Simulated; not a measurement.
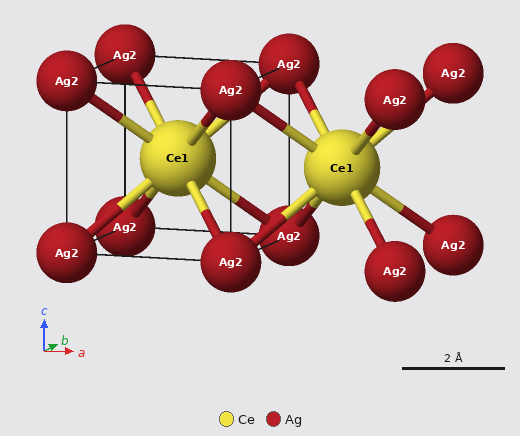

Figure 1. The structure (ball-and-stick view of the cell of the calculation, repeated 2 × 1 × 1, seen slightly off an axis; atoms are numbered from 1 in the order of the input). Near neighbours in the crystal (not all of them lie inside the picture): Ce has 8 Ag at 2.96 Å; Ag has 8 Ce at 2.96 Å.

**What a change does: single-point calculation on CeAg**

System: CeAg (Pm-3m, 2 atoms in the cell).
Method of the first run: DFT, PBE, all-electron LAPW, scalar-relativistic, no spin polarisation.

The structure derives from an entry of the Crystallography Open Database. Its volume is 0.74 times that of the source entry. Text and figures count atoms from 1; the logs count them from 0 in places.

### The input, the first run
```yaml
crystal:
  lattice:
    - [3.4190257613, 0.0, 0.0]
    - [0.0, 3.4190257613, 0.0]
    - [0.0, 0.0, 3.4190257613]
  atoms:
    - { symbol: Ce, position: [0.5, 0.5, 0.5] }
    - { symbol: Ag, position: [0.0, 0.0, 0.0] }
kpoints:
  mp_grid: { grid: [9, 9, 9] }
scf:
  occupations: { method: fermi_dirac, width: 0.05 }
hamiltonian:
  xc: pbe
  pseudopotentials: { kind: all_electron, lapw: { basis_error: 0.001 } }
output:
  forces: true
  stress: true
  eigenvalues: false
```

Command:
```bash
dft run input.yaml --threads 1 --pin off --max-ram 3072MiB --backend cpu --events-out ev --progress --plain --runs-dir out
```

Hardware: 1 thread of Arm Neoverse V2, 24 GiB of memory available, shared host.

### Output, shortened to warnings, some set-up lines, iterations and results (the first run)
```
Basis set: ecut = 223.62982971033685 eV, 305 PW (Γ), exchange–correlation at level 2
Symmetry: 48 space group operations
k-points: 35 of 729
Initial density: superposition of atomic densities (chi_scale 0.1, normalization cell, long waves kept (reshape's long-wave potential 0.00 eV rms))
[...]
SCF iter   1: F=—  HF=-385756.481479 eV  |F-HF|=—  |Δ(HF+E_count)|=         —  Δρ=3.53e-2  dr2=7.50e-1  ethr=1.53e-3  ⟨swp⟩=2.0  Hψ=7666  notcnv=0
SCF iter   2: F=—  HF=-385755.900801 eV  |F-HF|=—  |Δ(HF+E_count)|=   5.81e-1  Δρ=1.54e-2  dr2=1.47e-1  ethr=1.53e-3  ⟨swp⟩=3.0  Hψ=3916  notcnv=0
SCF iter   3: F=—  HF=-385754.984003 eV  |F-HF|=—  |Δ(HF+E_count)|=   9.17e-1  Δρ=5.27e-3  dr2=1.08e-2  ethr=2.21e-5  ⟨swp⟩=2.0  Hψ=6262  notcnv=0
SCF iter   4: F=—  HF=-385755.098023 eV  |F-HF|=—  |Δ(HF+E_count)|=         —  Δρ=1.63e-2  dr2=1.90e-1  ethr=2.21e-5  ⟨swp⟩=3.0  Hψ=3848  notcnv=0
SCF iter   5: F=—  HF=-385754.976041 eV  |F-HF|=—  |Δ(HF+E_count)|=   1.22e-1  Δρ=3.04e-3  dr2=3.33e-3  ethr=2.21e-5  ⟨swp⟩=3.0  Hψ=3857  notcnv=0
SCF iter   6: F=—  HF=-385754.975370 eV  |F-HF|=—  |Δ(HF+E_count)|=   6.71e-4  Δρ=1.03e-3  dr2=3.98e-4  ethr=6.80e-6  ⟨swp⟩=2.1  Hψ=3485  notcnv=0
SCF iter   7: F=—  HF=-385754.975499 eV  |F-HF|=—  |Δ(HF+E_count)|=   1.29e-4  Δρ=4.85e-4  dr2=1.67e-4  ethr=8.12e-7  ⟨swp⟩=2.2  Hψ=3491  notcnv=0
SCF iter   8: F=—  HF=-385754.975433 eV  |F-HF|=—  |Δ(HF+E_count)|=   6.54e-5  Δρ=1.77e-4  dr2=2.87e-5  ethr=3.41e-7  ⟨swp⟩=2.0  Hψ=3485  notcnv=0
SCF iter   9: F=—  HF=-385754.975424 eV  |F-HF|=—  |Δ(HF+E_count)|=   9.18e-6  Δρ=3.62e-5  dr2=8.84e-7  ethr=5.85e-8  ⟨swp⟩=2.0  Hψ=3485  notcnv=0
SCF iter  10: F=—  HF=-385754.975424 eV  |F-HF|=—  |Δ(HF+E_count)|=   2.38e-7  Δρ=9.73e-6  dr2=1.68e-8  ethr=1.80e-9  ⟨swp⟩=2.0  Hψ=3485  notcnv=0
SCF iter  11: F=—  HF=-385754.975424 eV  |F-HF|=—  |Δ(HF+E_count)|=   4.80e-8  Δρ=7.06e-6  dr2=4.15e-8  ethr=3.43e-11  ⟨swp⟩=3.0  Hψ=3608  notcnv=0
SCF iter  12: F=-385754.975424 eV  HF=-385754.975424 eV  |F-HF|=4.37e-8  |Δ(HF+E_count)|=   1.28e-8  Δρ=3.49e-6  dr2=9.49e-9  ethr=3.43e-11  ⟨swp⟩=2.0  Hψ=3485  notcnv=0
SCF 1 converged in 12 iterations: F = -385754.975424 eV  dr2 = 9.49e-9
SCF converged after 12 iterations
Free energy (F): -385754.975424 eV
Harris-Foulkes:  -385754.975424 eV  (|F-HF|=4.37e-8)
Internal energy: -385754.937028 eV  (E = F + TS)
E sigma→0 (E₀):  -385754.956226 eV
Entropy (-TS):   -0.038396 eV (-19.198 meV/atom)
Fermi energy:    21.913295 eV
--- Per-component energies (eV) ---
  E_band       = -2516.708616
  E_kinetic    = 409377.132271
  E_xc         = -9786.998814
  E_electrostatic = -785345.070485  (all electrons and nuclei)
  E_smearing   = -0.038396  (= −TS)
  E_closure    = 0.000000  (closes the sum)
  E_atoms      = -385746.940716  (free atoms, spherical and without spin; not in F)
  Σ components = -385754.975424   (vs F -385754.975424, Δ=0.00e0)
  Basis errors (estimates in eV, not in F): energy 2.9e-4 per atom: plane waves 2.4e-4 (1.2e-4 summed), levels above the bands 2.7e-17, relativity 3.3e-8, radial functions 4.7e-5, core shells 2.0e-7; eigenvalues (radial functions only) 1.4e-6; not estimated: angular momenta, meshes, grids; target …
--- Forces (eV/Å), atoms counted from 1 ---
  atom   1  Ce    -0.00000000    -0.00000000     0.00000000
  atom   2  Ag     0.00000000     0.00000000     0.00000000
  max |Σ_I F_I| component: 3.35e-29 eV/Å
--- Stress (GPa, compression-positive) ---
       24.358978       0.000000       0.000000
        0.000000      24.358978       0.000000
        0.000000       0.000000      24.358978
  P = ⅓ Tr σ = 24.3590 GPa (243.590 kbar)
settings of this run that can trade accuracy for cost: output.eigenvalues: false. Do not mix this run's numbers with those of runs without the same settings; the input reference describes each key
```

The input of the second run differs as follows (lines with − go, lines with + come):
```diff
-    - [3.4190257613, 0.0, 0.0]
-    - [0.0, 3.4190257613, 0.0]
-    - [0.0, 0.0, 3.4190257613]
+    - [3.5946610861, 0.0, 0.0]
+    - [0.0, 3.5946610861, 0.0]
+    - [0.0, 0.0, 3.5946610861]
```

How does the second run compare with the first run?

With the same functional and potentials, the second run lies 296.7 meV per atom lower. The pressure goes from 24.36 to 7.11 GPa. The volume per atom goes from 19.98 to 23.22 Å³. The number of SCF iterations is the same.

### Output, shortened to warnings, some set-up lines, iterations and results (the second run)
```
Basis set: ecut = 198.90244706552912 eV, 305 PW (Γ), exchange–correlation at level 2
Symmetry: 48 space group operations
k-points: 35 of 729
Initial density: superposition of atomic densities (chi_scale 0.1, normalization cell, long waves kept (reshape's long-wave potential 0.00 eV rms))
[...]
SCF iter   1: F=—  HF=-385756.705375 eV  |F-HF|=—  |Δ(HF+E_count)|=         —  Δρ=2.46e-2  dr2=4.14e-1  ethr=8.44e-4  ⟨swp⟩=2.1  Hψ=7675  notcnv=0
SCF iter   2: F=—  HF=-385756.485686 eV  |F-HF|=—  |Δ(HF+E_count)|=   2.20e-1  Δρ=1.48e-2  dr2=1.51e-1  ethr=8.44e-4  ⟨swp⟩=3.0  Hψ=4048  notcnv=0
SCF iter   3: F=—  HF=-385755.661666 eV  |F-HF|=—  |Δ(HF+E_count)|=   8.24e-1  Δρ=1.29e-2  dr2=1.61e-1  ethr=3.09e-4  ⟨swp⟩=3.0  Hψ=3978  notcnv=0
SCF iter   4: F=—  HF=-385755.574806 eV  |F-HF|=—  |Δ(HF+E_count)|=   8.69e-2  Δρ=6.10e-3  dr2=2.24e-2  ethr=3.09e-4  ⟨swp⟩=2.0  Hψ=3584  notcnv=0
SCF iter   5: F=—  HF=-385755.569036 eV  |F-HF|=—  |Δ(HF+E_count)|=         —  Δρ=3.41e-3  dr2=5.32e-3  ethr=4.58e-5  ⟨swp⟩=2.0  Hψ=3704  notcnv=0
SCF iter   6: F=—  HF=-385755.569348 eV  |F-HF|=—  |Δ(HF+E_count)|=   3.12e-4  Δρ=1.53e-3  dr2=8.33e-4  ethr=1.09e-5  ⟨swp⟩=2.2  Hψ=3707  notcnv=0
SCF iter   7: F=—  HF=-385755.568994 eV  |F-HF|=—  |Δ(HF+E_count)|=   3.54e-4  Δρ=7.72e-4  dr2=7.25e-4  ethr=1.70e-6  ⟨swp⟩=2.6  Hψ=3743  notcnv=0
SCF iter   8: F=—  HF=-385755.568910 eV  |F-HF|=—  |Δ(HF+E_count)|=   8.40e-5  Δρ=5.68e-4  dr2=3.86e-4  ethr=1.48e-6  ⟨swp⟩=2.0  Hψ=3701  notcnv=0
SCF iter   9: F=—  HF=-385755.568763 eV  |F-HF|=—  |Δ(HF+E_count)|=   1.47e-4  Δρ=2.05e-4  dr2=4.73e-5  ethr=7.87e-7  ⟨swp⟩=2.0  Hψ=3701  notcnv=0
SCF iter  10: F=—  HF=-385755.568745 eV  |F-HF|=—  |Δ(HF+E_count)|=   1.75e-5  Δρ=7.00e-5  dr2=5.04e-6  ethr=9.64e-8  ⟨swp⟩=2.0  Hψ=3701  notcnv=0
SCF iter  11: F=—  HF=-385755.568745 eV  |F-HF|=—  |Δ(HF+E_count)|=   2.00e-7  Δρ=1.42e-5  dr2=1.90e-7  ethr=3.88e-10  ⟨swp⟩=2.0  Hψ=6183  notcnv=0
SCF iter  12: F=-385755.568745 eV  HF=-385755.568745 eV  |F-HF|=1.71e-8  |Δ(HF+E_count)|=   1.75e-9  Δρ=3.37e-6  dr2=5.04e-9  ethr=3.88e-10  ⟨swp⟩=2.1  Hψ=3706  notcnv=0
SCF 1 converged in 12 iterations: F = -385755.568745 eV  dr2 = 5.04e-9
SCF converged after 12 iterations
Free energy (F): -385755.568745 eV
Harris-Foulkes:  -385755.568745 eV  (|F-HF|=1.71e-8)
Internal energy: -385755.511069 eV  (E = F + TS)
E sigma→0 (E₀):  -385755.539907 eV
Entropy (-TS):   -0.057676 eV (-28.838 meV/atom)
Fermi energy:    18.512657 eV
--- Per-component energies (eV) ---
  E_band       = -2676.377536
  E_kinetic    = 409365.559784
  E_xc         = -9784.400985
  E_electrostatic = -785336.669869  (all electrons and nuclei)
  E_smearing   = -0.057676  (= −TS)
  E_closure    = 0.000000  (closes the sum)
  E_atoms      = -385746.940716  (free atoms, spherical and without spin; not in F)
  Σ components = -385755.568745   (vs F -385755.568745, Δ=0.00e0)
  Basis errors (estimates in eV, not in F): energy 2.7e-4 per atom: plane waves 2.3e-4 (1.2e-4 summed), levels above the bands 8.6e-17, relativity 3.3e-8, radial functions 4.1e-5, core shells 4.5e-8; eigenvalues (radial functions only) 1.2e-6; not estimated: angular momenta, meshes, grids; target …
--- Forces (eV/Å), atoms counted from 1 ---
  atom   1  Ce    -0.00000000     0.00000000    -0.00000000
  atom   2  Ag    -0.00000000     0.00000000     0.00000000
  max |Σ_I F_I| component: 3.85e-30 eV/Å
--- Stress (GPa, compression-positive) ---
        7.110104      -0.000000       0.000000
       -0.000000       7.110104      -0.000000
        0.000000      -0.000000       7.110104
  P = ⅓ Tr σ = 7.1101 GPa (71.101 kbar)
settings of this run that can trade accuracy for cost: output.eigenvalues: false. Do not mix this run's numbers with those of runs without the same settings; the input reference describes each key
```

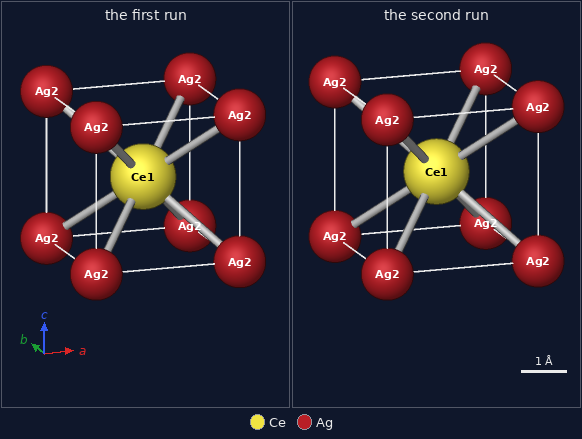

Figure 2. The two input geometries at one scale (ball-and-stick view of the cell of the calculation, seen slightly off an axis). No atom moves by more than 0.005 Å relative to the cell. The drawn cell changes as follows: a = b = c 3.419 → 3.595 Å (+5.1 %); the volume changes by +16.2 %. Among the contacts that change: Ce1–Ag2 2.961 → 3.113 Å.

### The two runs side by side

```tsv
quantity	the first run	the second run
outcome	converged	converged
free energy per atom (eV)	−192877.4877	−192877.7844
energy per atom, smearing taken to zero (eV)	−192877.4781	−192877.7700
pressure (GPa)	24.36	7.11
volume per atom (Å³)	19.98	23.22
largest force (eV/Å)	0.000	0.000
SCF iterations	12	12
irreducible k-points	35	35
plane waves at Γ	305	305
wall time (shared host)	11 s	11 s
```

For both runs: The f shell of Ce is treated without spin polarisation, U or localised f states, so volume, moduli and energies can differ much from those of the real material. For the first run: The cell is under a pressure of 24 GPa at this level, so it is not at its volume of zero pressure. For the second run: The cell is under a pressure of 7.1 GPa at this level, so it is not at its volume of zero pressure.
